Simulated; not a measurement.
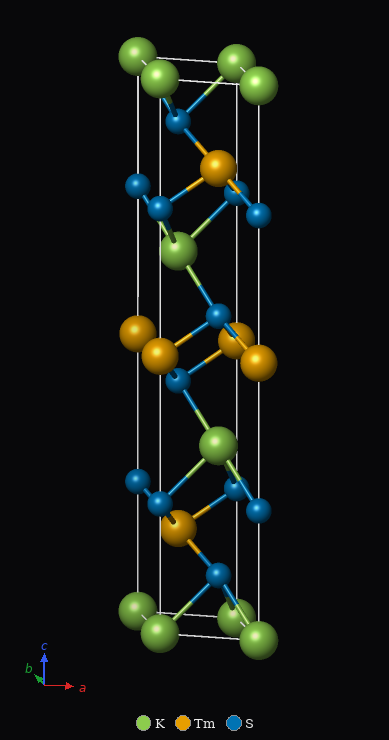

Structure drawing (ball-and-stick), viewed slightly off an axis. The edges of the conventional unit cell are marked.

> Which compound is drawn?

KTmS$_{2}$. The cell holds 3 K, 3 Tm, 6 S, counting shared atoms by their share.

> Lattice type?

Rhombohedral (trigonal R) lattice; the crystal system is trigonal.

> Name the space group.

R-3m (No. 166), with K on 3a, Tm on 3b and S on 6c.

> Which textbook structure type do you recognise?

Α-NaFeO₂ type.

> Describe the connectivity.

With all bonds counted the structure is a three-dimensional framework. Leaving out the bonds to K, what remains is TmS2 layers parallel to (001).

The structure comes from a measured structure from the Crystallography Open Database. Earlier steps of the study may have refined or changed the cell and positions. It was the input of a calculation with the program.

Run time: the run behind this (8 atoms in its input) took 5.3 min (wall time) on 2 threads of Arm Neoverse V1, with a peak memory of 1.6 GiB. The host was shared, and the program was a development build.
